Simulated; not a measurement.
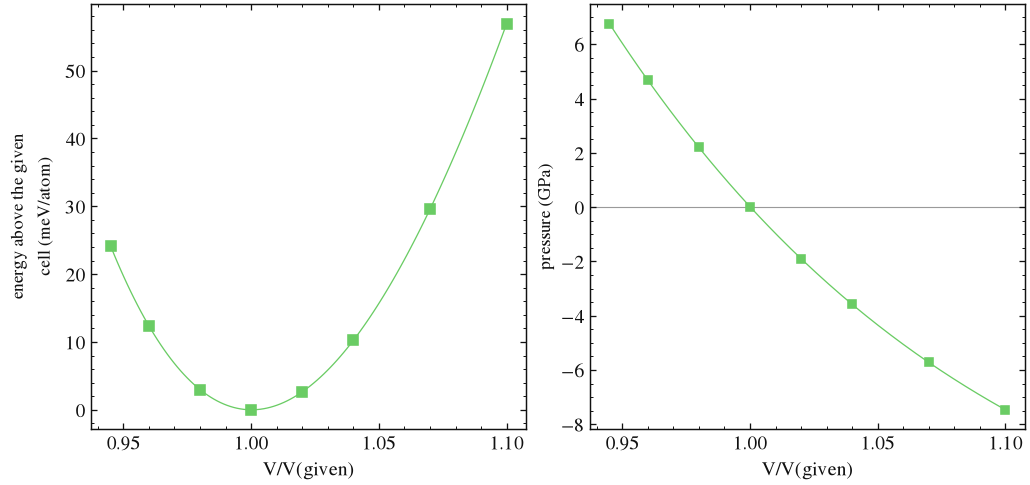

The plot gives the computed energy above the given cell and pressure against V/V(given) for BiAu₂, space group Fd-3m (No. 227).

Starting cell:
```yaml
crystal:
  lattice:
    - [0.00000, 4.04207, 4.04207]
    - [4.04207, 0.00000, 4.04207]
    - [4.04207, 4.04207, 0.00000]
  atoms:
    - { symbol: Bi, position: [0.50000, 0.50000, 0.50000] }
    - { symbol: Bi, position: [0.75000, 0.75000, 0.75000] }
    - { symbol: Au, position: [0.12500, 0.12500, 0.12500] }
    - { symbol: Au, position: [0.62500, 0.12500, 0.12500] }
    - { symbol: Au, position: [0.12500, 0.12500, 0.62500] }
    - { symbol: Au, position: [0.12500, 0.62500, 0.12500] }
```

How it was computed, with an electronic-structure code: plane-wave density functional theory, PAW datasets, Gaussian smearing 0.05 eV: equation of state, the given cell scaled in volume with shape and atoms relaxed at each volume (as far as symmetry leaves them free); third-order Birch-Murnaghan fit. Level: PBE, no spin polarisation.

```json
{"setting": "PAW set", "value": "soft_2"}
{"setting": "wave cutoff", "value": "420 eV"}
{"setting": "k mesh", "value": "6×6×6"}
```

V(given) is 22.01 Å³/atom.

> What equilibrium volume and bulk modulus follow from the curve?

A third-order Birch–Murnaghan fit gives V0 = 22.02 Å³/atom, B0 = 102 GPa and B′ = 5.5.

> What does the pressure do across the range?

It falls from 6.8 GPa at V/V(given) 0.945 to −7.5 GPa at 1.100, and changes sign near 1.000.

> Is there a gap?

No, the levels on the k mesh show a metal at every point.

Timing: 8 of the runs behind this (PBE single point; inputs of 6 atoms) took 1.5 to 19 s of wall time each (median 1.7 s), on 4 threads of Arm Neoverse V2. Launch command: `dft run input.yaml --threads 4 --pin off --max-ram 7168MiB --backend cpu --events-out ev --progress --plain --runs-dir out`. The hosts were shared, so the times are rough. The program was a development build.
